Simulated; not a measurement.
Input file:

```
crystal:
  lattice:
    - [1.6460009463, 0.9503190894, 6.464]
    - [-1.6460009463, 0.9503190894, 6.464]
    - [0.0, -1.9006381789, 6.464]
  atoms:
    - { symbol: Mo, position: [0.6667, 0.6667, 0.6667] }
    - { symbol: Se, position: [0.2503666667, 0.2503666667, 0.2503666667] }
    - { symbol: Se, position: [0.4167, 0.4167, 0.4167] }
kpoints:
  mp_grid: { grid: [13, 13, 13] }
  band_path:
    path:
      - [0.0, 0.0, 0.0]
      - [-0.5, -0.5, -0.5]
      - [-0.5, -0.1810760353, -0.8189239647]
      - [-0.1810760353, 0.1810760353, -0.5]
      - [0.0, 0.0, -0.5]
      - [0.0, 0.0, 0.0]
      - [0.0, 0.3405380176, -0.3405380177]
      - [-0.3405380177, 0.0, -0.6594619824]
      - [-0.5, 0.0, -0.5]
    npoints: 14
scf:
  occupations: { method: fermi_dirac, width: 0.08 }
hamiltonian:
  xc: pbe
  pseudopotentials: { kind: paw }
output:
  forces: true
  stress: true
  eigenvalues: true
  efg: { contact_densities: true }
  populations: true
  bader: true
  dos: { projected: true, de: 0.2, e_range: [-14, 8] }
  write_density: true
  write_potential: true
  elf: true
  volumetric_format: npy
```

Run with:

```sh
dft run input.yaml --threads 1 --pin off --max-ram 4096MiB --backend cpu --events-out ev --progress --plain --runs-dir out
```

Below, planes, directions and counts refer to the conventional cell (a = 3.29 Å, b = 3.29 Å, c = 19.39 Å, α = 90.00°, β = 90.00°, γ = 120.00°).

Space group R3m; not relaxed (largest force 1.1 eV/Å); computed pressure about 8 GPa in this cell; computed without spin polarisation.

The calculation used DFT, PBE, PAW with the program's default frozen-core files, scalar-relativistic.

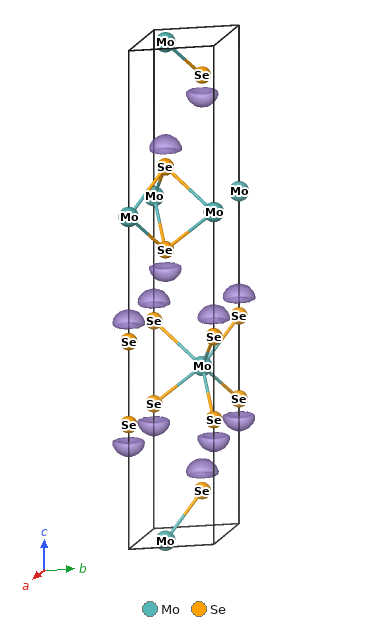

MoSe$_{2}$. Isosurface of the electron localisation function at 0.85 (purple), seen slightly off an axis. Core shells and regions of very low density are left out. Sticks mark near contacts.

Core electrons are frozen (PAW), and the valence fields are smoothed inside the atomic spheres.

**Where are the electrons localised?**

The ELF exceeds this value in six lobes on Se, pointing away from the bonds (lone pairs), counted in one cell of 9 atoms. Regions shared between cells count once. Profiles from the grid: Mo–Se (2.49 Å): the ELF is about 0.50 at the midpoint.

Run time: a run of the calculation behind this (3 atoms in its input) took 46 s on one thread of Intel Xeon 6975P-C (Granite Rapids), with a peak memory of 0.67 GiB. The host was shared, so the time is rough. The program was a development build.
